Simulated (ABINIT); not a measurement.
# Phonon calculation, with input and output: CuAu (part 2 of 2)

The same run, continued: CuAu (P4/mmm, 2 atoms in the cell); Kohn-Sham DFT of a periodic cell, LDA, HGH LDA, no spin polarisation (ABINIT 10.8.3); cutoff 408.17 eV, 12×12×8 k-mesh, cold smearing of 0.2 eV. The structure derives from an entry of the Crystallography Open Database.

Geometry of the input (Å; fractional positions):
```
2.8107  0.0000  0.0000
0.0000  2.8107  0.0000
0.0000  0.0000  3.6850
Au 0.0000  0.0000  0.0000
Cu 0.5000  0.5000  0.5000
```

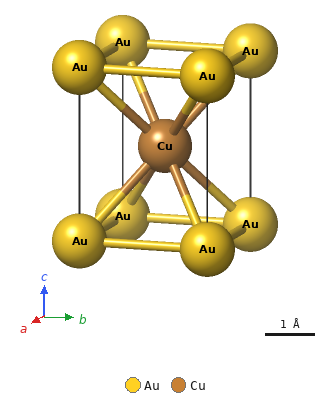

**Figure 1.** The input geometry (ball-and-stick view of the cell of the calculation, seen slightly off an axis). An atom can appear more than once, as a periodic image.

**Log, continued**
```
 cartesian forces (eV/Angstrom) at end:
    1     -0.00000000000000    -0.00000000000000    -0.00000000000000
    2     -0.00000000000000    -0.00000000000000    -0.00000000000000
 frms,max,avg= 0.0000000E+00 0.0000000E+00   0.000E+00  0.000E+00  0.000E+00 e/A
 length scales=  1.000000000000  1.000000000000  1.000000000000 bohr
              =  0.529177210544  0.529177210544  0.529177210544 angstroms
 Fermi (or HOMO) energy (hartree) =  -0.02886   Average Vxc (hartree)=  -0.25357
 Eigenvalues (hartree) for nkpt= 140  k points:
 kpt#   1, nband=  9, wtk=  0.00087, kpt=  0.0000  0.0000  0.0000 (reduced coord)
  -0.29606    0.19783    0.27151    0.49509    0.53250    0.53250    0.55231    0.69192
   0.74861
      occupation numbers for kpt#   1
   2.00000    0.00000    0.00000    0.00000    0.00000    0.00000    0.00000    0.00000
   0.00000
 prteigrs : prtvol=0 or 1, do not print more k-points.

--- !EnergyTerms
iteration_state     : {dtset: 1, }
comment             : Components of total free energy in Hartree
kinetic             :  3.83813770213222E-01
hartree             :  3.75450030988755E-03
xc                  : -4.02593491334830E-01
Ewald energy        : -6.25942214707315E-01
psp_core            : -2.62234659715810E-01
local_psp           :  2.19772505658212E-01
non_local_psp       : -3.95455625280297E-01
internal            : -1.07888521485693E+00
'-kT*entropy'       : -3.69078198009593E-05
total_energy        : -1.07892212267673E+00
total_energy_eV     : -2.93589666094902E+01
band_energy         : -3.08157700409663E-01
...

 Cartesian components of stress tensor (hartree/bohr^3)
  sigma(1 1)=  2.26160468E-03  sigma(3 2)=  0.00000000E+00
  sigma(2 2)=  2.26160468E-03  sigma(3 1)=  0.00000000E+00
  sigma(3 3)=  2.27155726E-03  sigma(2 1)=  0.00000000E+00

-Cartesian components of stress tensor (GPa)         [Pressure= -6.6636E+01 GPa]
- sigma(1 1)=  6.65387070E+01  sigma(3 2)=  0.00000000E+00
- sigma(2 2)=  6.65387070E+01  sigma(3 1)=  0.00000000E+00
- sigma(3 3)=  6.68315221E+01  sigma(2 1)=  0.00000000E+00

================================================================================
== DATASET  2 ==================================================================

--- !DatasetInfo
iteration_state: {dtset: 2, }
dimensions: {natom: 2, nkpt: 580, mband: 9, nsppol: 1, nspinor: 1, nspden: 1, mpw: 568, }
cutoff_energies: {ecut:  15.0, pawecutdg:  -1.0, }
electrons: {nelect:   2.00000000E+00, charge:   0.00000000E+00, occopt:   4.00000000E+00, tsmear:   7.34986000E-03, }
meta: {optdriver: 1, rfphon: 1, }
...

 mkfilename : getwfk/=0, take file _WFK from output of DATASET   1.

 Exchange-correlation functional for the present dataset will be:
  LDA: Perdew-Wang 92 LSD fit to Ceperley-Alder data - ixc=7
  J.P.Perdew and Y.Wang, PRB 45, 13244 (1992)

 Real(R)+Recip(G) space primitive vectors, cartesian coordinates (Bohr,Bohr^-1):
 R(1)=  5.3115467  0.0000000  0.0000000  G(1)=  0.1882691  0.0000000  0.0000000
 R(2)=  0.0000000  5.3115467  0.0000000  G(2)=  0.0000000  0.1882691  0.0000000
 R(3)=  0.0000000  0.0000000  6.9636408  G(3)=  0.0000000  0.0000000  0.1436030
 Unit cell volume ucvol=  1.9646191E+02 bohr^3
 Angles (23,13,12)=  9.00000000E+01  9.00000000E+01  9.00000000E+01 degrees
 setup1 : take into account q-point for computing boxcut.

 getcut: wavevector=  0.0000  0.0000  0.0000  ngfft=  20  20  27
         ecut(hartree)=     15.000   => boxcut(ratio)=   2.14154
--------------------------------------------------------------------------------

 ==>  initialize data related to q vector <==

 The list of irreducible perturbations for this q vector is:
    1)    idir= 1    ipert=   1
    2)    idir= 3    ipert=   1
    3)    idir= 1    ipert=   2
    4)    idir= 3    ipert=   2

================================================================================

 The perturbation idir=   2  ipert=   1 is
 symmetric of a previously calculated perturbation.
 So, its SCF calculation is not needed.

 The perturbation idir=   2  ipert=   2 is
 symmetric of a previously calculated perturbation.
 So, its SCF calculation is not needed.

--------------------------------------------------------------------------------
 Perturbation wavevector (in red.coord.)   0.000000  0.000000  0.000000
 Perturbation : displacement of atom   1   along direction   1
 Found     4 symmetries that leave the perturbation invariant.
 symkpt : the number of k-points, thanks to the symmetries,
 is reduced to   245 .

--------------------------------------------------------------------------------

--------------------------------------------------------------------------------

 dfpt_looppert : total number of electrons, from k and k+q
  fully or partially occupied states are    2.000000E+00 and    2.000000E+00.
 Initialisation of the first-order wave-functions :
  ireadwf=   0

--- !BeginCycle
iteration_state: {dtset: 2, }
solver: {iscf: 7, nstep: 80, nline: 4, wfoptalg: 0, }
tolerances: {tolvrs: 1.00E-10, }
...

     iter   2DEtotal(Ha)        deltaE(Ha) residm    vres2
-ETOT  1  0.27628625443271     -2.648E+00 5.750E-01 1.027E+02
 ETOT  2  0.26576146018103     -1.052E-02 4.502E-02 4.910E+00
 ETOT  3  0.26477307106112     -9.884E-04 7.061E-03 1.234E-01
 ETOT  4  0.26472861053776     -4.446E-05 2.046E-04 1.945E-03
 ETOT  5  0.26472755026348     -1.060E-06 3.379E-06 2.012E-05
 ETOT  6  0.26472753856376     -1.170E-08 2.838E-07 1.769E-07
 ETOT  7  0.26472753848301     -8.076E-11 4.983E-08 2.525E-09
 ETOT  8  0.26472753848210     -9.104E-13 4.302E-09 1.568E-11

 At SCF step    8       vres2   =  1.57E-11 < tolvrs=  1.00E-10 =>converged.
================================================================================

 ----iterations are completed or convergence reached----

 Mean square residual over all n,k,spin=   26.577E-13; max=  43.018E-10

 2DEtotal=    0.2647275385E+00 Ha. Also 2DEtotal=    0.720360329958E+01 eV
    (2DErelax=   -2.6600336555E+00 Ha. 2DEnonrelax=    2.9247611940E+00 Ha)
    (  non-var. 2DEtotal :    2.6472752101E-01 Ha)

--------------------------------------------------------------------------------
 Perturbation wavevector (in red.coord.)   0.000000  0.000000  0.000000
 Perturbation : displacement of atom   1   along direction   3
 Found     8 symmetries that leave the perturbation invariant.
 symkpt : the number of k-points, thanks to the symmetries,
 is reduced to   140 .

--------------------------------------------------------------------------------

--------------------------------------------------------------------------------

 dfpt_looppert : total number of electrons, from k and k+q
  fully or partially occupied states are    2.000000E+00 and    2.000000E+00.
 Initialisation of the first-order wave-functions :
  ireadwf=   0

--- !BeginCycle
iteration_state: {dtset: 2, }
solver: {iscf: 7, nstep: 80, nline: 4, wfoptalg: 0, }
tolerances: {tolvrs: 1.00E-10, }
...

     iter   2DEtotal(Ha)        deltaE(Ha) residm    vres2
-ETOT  1 -0.52339762190918     -7.088E+00 1.433E+00 9.202E+02
 ETOT  2 -0.93306929703333     -4.097E-01 4.575E-02 1.013E+02
 ETOT  3 -0.98815897331920     -5.509E-02 1.508E-02 7.701E-01
 ETOT  4 -0.98860336033990     -4.444E-04 1.171E-03 2.305E-03
 ETOT  5 -0.98860424675260     -8.864E-07 9.984E-05 1.291E-05
 ETOT  6 -0.98860425059418     -3.842E-09 1.446E-05 6.814E-08
 ETOT  7 -0.98860425061845     -2.427E-11 1.025E-06 1.561E-09
 ETOT  8 -0.98860425061900     -5.498E-13 2.210E-07 1.559E-11

 At SCF step    8       vres2   =  1.56E-11 < tolvrs=  1.00E-10 =>converged.
================================================================================

 ----iterations are completed or convergence reached----

 Mean square residual over all n,k,spin=   22.556E-11; max=  22.098E-08

 2DEtotal=   -0.9886042506E+00 Ha. Also 2DEtotal=   -0.269012921080E+02 eV
    (2DErelax=   -7.5532173197E+00 Ha. 2DEnonrelax=    6.5646130691E+00 Ha)
    (  non-var. 2DEtotal :   -9.8860413476E-01 Ha)

--------------------------------------------------------------------------------
 Perturbation wavevector (in red.coord.)   0.000000  0.000000  0.000000
 Perturbation : displacement of atom   2   along direction   1
 Found     4 symmetries that leave the perturbation invariant.
 symkpt : the number of k-points, thanks to the symmetries,
 is reduced to   245 .

--------------------------------------------------------------------------------

--------------------------------------------------------------------------------

 dfpt_looppert : total number of electrons, from k and k+q
  fully or partially occupied states are    2.000000E+00 and    2.000000E+00.
 Initialisation of the first-order wave-functions :
  ireadwf=   0

--- !BeginCycle
iteration_state: {dtset: 2, }
solver: {iscf: 7, nstep: 80, nline: 4, wfoptalg: 0, }
tolerances: {tolvrs: 1.00E-10, }
...

     iter   2DEtotal(Ha)        deltaE(Ha) residm    vres2
-ETOT  1  0.26885793782978     -3.433E+00 2.800E-02 7.048E+01
 ETOT  2  0.26468239107166     -4.176E-03 2.579E-03 2.544E+00
 ETOT  3  0.26426119069169     -4.212E-04 8.611E-05 5.343E-02
 ETOT  4  0.26423731523754     -2.388E-05 2.392E-05 6.820E-04
 ETOT  5  0.26423690856664     -4.067E-07 7.388E-07 7.854E-06
 ETOT  6  0.26423690453007     -4.037E-09 2.135E-07 7.819E-08
 ETOT  7  0.26423690449936     -3.072E-11 6.856E-09 1.676E-09
 ETOT  8  0.26423690449886     -5.009E-13 2.053E-09 1.012E-11

 At SCF step    8       vres2   =  1.01E-11 < tolvrs=  1.00E-10 =>converged.
================================================================================

 ----iterations are completed or convergence reached----

 Mean square residual over all n,k,spin=   12.316E-13; max=  20.532E-10

 2DEtotal=    0.2642369045E+00 Ha. Also 2DEtotal=    0.719025246876E+01 eV
    (2DErelax=   -3.4375271556E+00 Ha. 2DEnonrelax=    3.7017640601E+00 Ha)
    (  non-var. 2DEtotal :    2.6423689446E-01 Ha)

--------------------------------------------------------------------------------
 Perturbation wavevector (in red.coord.)   0.000000  0.000000  0.000000
 Perturbation : displacement of atom   2   along direction   3
 Found     8 symmetries that leave the perturbation invariant.
 symkpt : the number of k-points, thanks to the symmetries,
 is reduced to   140 .

--------------------------------------------------------------------------------

--------------------------------------------------------------------------------

 dfpt_looppert : total number of electrons, from k and k+q
  fully or partially occupied states are    2.000000E+00 and    2.000000E+00.
 Initialisation of the first-order wave-functions :
  ireadwf=   0

--- !BeginCycle
iteration_state: {dtset: 2, }
solver: {iscf: 7, nstep: 80, nline: 4, wfoptalg: 0, }
tolerances: {tolvrs: 1.00E-10, }
...

     iter   2DEtotal(Ha)        deltaE(Ha) residm    vres2
-ETOT  1 -0.60108133101911     -8.167E+00 1.794E-01 7.693E+02
 ETOT  2 -0.94250480899913     -3.414E-01 1.772E-02 8.166E+01
 ETOT  3 -0.98872666109019     -4.622E-02 4.114E-04 8.432E-01
 ETOT  4 -0.98922144400281     -4.948E-04 5.716E-05 1.929E-03
 ETOT  5 -0.98922212809022     -6.841E-07 4.563E-06 4.304E-05
 ETOT  6 -0.98922214139897     -1.331E-08 7.558E-07 3.712E-07
 ETOT  7 -0.98922214151745     -1.185E-10 9.512E-08 1.610E-09
 ETOT  8 -0.98922214151790     -4.547E-13 1.387E-08 1.149E-11

 At SCF step    8       vres2   =  1.15E-11 < tolvrs=  1.00E-10 =>converged.
================================================================================

 ----iterations are completed or convergence reached----

 Mean square residual over all n,k,spin=   14.271E-12; max=  13.868E-09

 2DEtotal=   -0.9892221415E+00 Ha. Also 2DEtotal=   -0.269181057759E+02 eV
    (2DErelax=   -8.5549481665E+00 Ha. 2DEnonrelax=    7.5657260249E+00 Ha)
    (  non-var. 2DEtotal :   -9.8922211278E-01 Ha)

================================================================================

 ---- first-order wavefunction calculations are completed ----

 ==> Compute Derivative Database <==

  Dynamical matrix, in cartesian coordinates,
   if specified in the inputs, asr has been imposed
     j1       j2             matrix element
  dir pert dir pert     real part    imaginary part

   1    1   1    1         0.0093645632         0.0000000000
   1    1   1    2        -0.0093645632         0.0000000000

   2    1   2    1         0.0093645632         0.0000000000
   2    1   2    2        -0.0093645632         0.0000000000

   3    1   3    1        -0.0204008173         0.0000000000
   3    1   3    2         0.0204008173         0.0000000000

   1    2   1    1        -0.0093645618         0.0000000000
   1    2   1    2         0.0093645618         0.0000000000

   2    2   2    1        -0.0093645618         0.0000000000
   2    2   2    2         0.0093645618         0.0000000000

   3    2   3    1         0.0204008175         0.0000000000
   3    2   3    2        -0.0204008175         0.0000000000

  Phonon wavevector (reduced coordinates) :  0.00000  0.00000  0.00000
 Phonon energies in Hartree :
  -4.826338E-04  0.000000E+00  0.000000E+00  0.000000E+00  3.269924E-04
   3.269924E-04
 Phonon frequencies in cm-1    :
  -1.059259E+02  0.000000E+00  0.000000E+00  0.000000E+00  7.176654E+01
   7.176654E+01

== END DATASET(S) ==============================================================
================================================================================

 -outvars: echo values of variables after computation  --------
            acell      1.0000000000E+00  1.0000000000E+00  1.0000000000E+00 Bohr
           etotal1    -1.0789221227E+00
           etotal2    -9.8922214152E-01
            fcart1    -0.0000000000E+00 -0.0000000000E+00 -0.0000000000E+00
                      -0.0000000000E+00 -0.0000000000E+00 -0.0000000000E+00
            fcart2     0.0000000000E+00  0.0000000000E+00  0.0000000000E+00
                       0.0000000000E+00  0.0000000000E+00  0.0000000000E+00
            rprim      5.3115466753E+00  0.0000000000E+00  0.0000000000E+00
                       0.0000000000E+00  5.3115466753E+00  0.0000000000E+00
                       0.0000000000E+00  0.0000000000E+00  6.9636407692E+00
           strten1     2.2616046817E-03  2.2616046817E-03  2.2715572642E-03
                       0.0000000000E+00  0.0000000000E+00  0.0000000000E+00
           strten2     0.0000000000E+00  0.0000000000E+00  0.0000000000E+00
                       0.0000000000E+00  0.0000000000E+00  0.0000000000E+00
           xangst      0.0000000000E+00  0.0000000000E+00  0.0000000000E+00
                       1.4053747267E+00  1.4053747267E+00  1.8424999987E+00
             xred      0.0000000000E+00  0.0000000000E+00  0.0000000000E+00
                       5.0000000000E-01  5.0000000000E-01  5.0000000000E-01
 Calculation completed.
```

**Key numbers**

| quantity | value |
| --- | --- |
| outcome | converged |
| space group (tolerance 0.01 Å) | P4/mmm (123) |
| electrons treated | 2 |
| free energy | −29.3590 eV |
| Fermi energy | −0.785 eV |
| gap on the k-point mesh | none (metallic) |
| pressure | −66.64 GPa |
| largest force (length of the vector) | under 0.001 eV/Å |

**Remarks**

Spin–orbit coupling is left out, which matters for Au. The cell is under a tension of 67 GPa at this level, so it is not at its volume of zero pressure.

Hardware: one thread of AMD EPYC 9R45 (Zen 5). The host was shared with other jobs.
